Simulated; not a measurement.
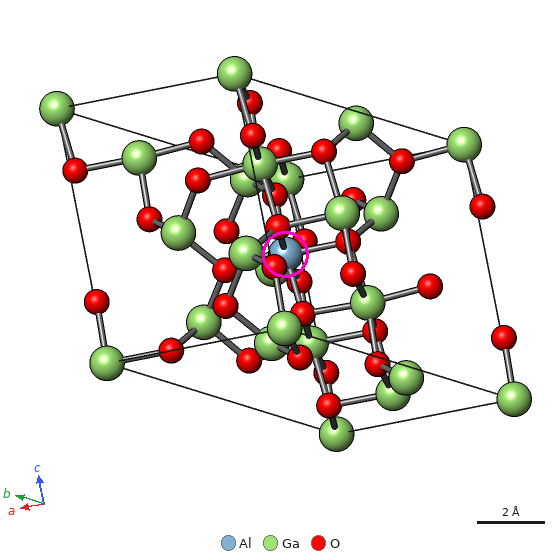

This ball-and-stick model is shown from a general direction. Atoms at the boundary of the supercell (the box) are drawn once for each face, edge or corner they touch. The host is Ga₂O₃, in a cell of 40 sites, and the cell is neutral. A ring marks the defect's site.

> Identify the point defect.

Aluminium on a gallium site (a substitutional impurity). It is bonded to six O in a distorted octahedral arrangement at about 1.9 to 2.0 Å.

The atoms were relaxed in the host's cell with DFT PBEsol, scalar-relativistic, plane waves, PAW.

Time and hardware: the PBEsol relaxation behind this (40 atoms in its input) took 94 s of wall time on 8 threads of Arm Neoverse N1, with a peak memory of 2 GiB. The machine was shared with other jobs. The program was a development build.
